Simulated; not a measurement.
```xyz
4
Lattice="1.2599 2.1822 0.0000 0.0000 0.0000 -8.2353 -2.5198 0.0000 0.0000" Properties=species:S:1:pos:R:3 pbc="T T T"
Cu    0.0000    0.0000   -6.1764
Cu   -0.3000    1.4548   -4.1176
Cu    0.0000    0.0000   -2.0588
Cu   -1.2599    0.7274    0.0000
```

Space group Pm; a structure from a database of computed crystals, not necessarily the ambient phase; changed on purpose from its base cell (atom 2 (Cu) moved by (-0.300, +0.000) A along x and y); not relaxed (largest force 0.5 eV/Å); computed without spin polarisation.

Theory: DFT PBEsol, scalar-relativistic, plane waves, PAW.

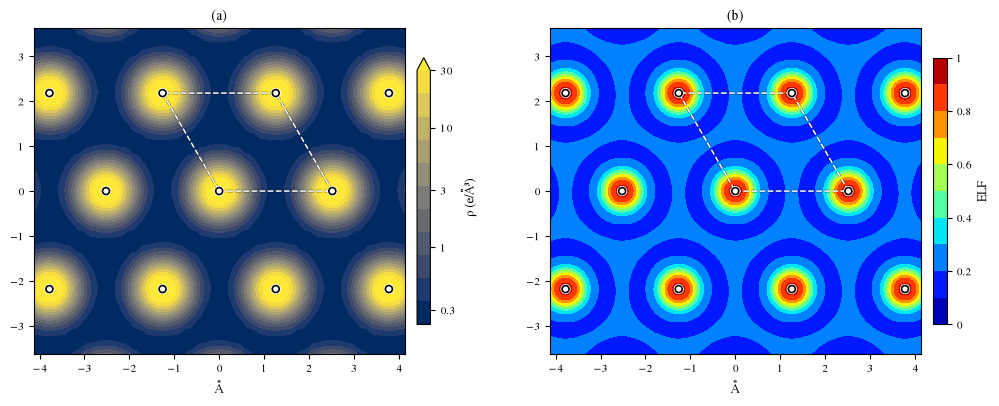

Cu. (a) valence pseudo-density; (b) electron localisation function on the (010) plane of the conventional cell. Circles mark the nuclei in the plane (Cu).

In a PAW calculation such maps are meaningful between the atoms, not at the nuclei.

Question: Describe what can be read from this map.

Answer:
- The plane passes through Cu nuclei.
- Cu–Cu (2.52 Å): ρ is about 0.29 e/Å³ halfway; the ELF is about 0.20 at the midpoint; no localised pair shows between them.
- Between the atoms the lowest density in this plane is 0.23 e/Å³.
- The features right at Cu lie inside the PAW spheres, where the map follows smoothed inner orbitals and isn't to be read closely.

Time and hardware: the PBEsol single point behind this (4 atoms in its input) took 2 min of wall time on 2 threads of Intel Xeon Platinum 8259CL (Skylake/Cascade Lake), with a peak memory of 1.8 GiB. The command was `dft run input.yaml --threads 2 --pin off --max-ram 5120MiB --backend cpu --events-out ev --progress --plain --runs-dir out`. The host was shared, so the time is rough. The program was a development build.
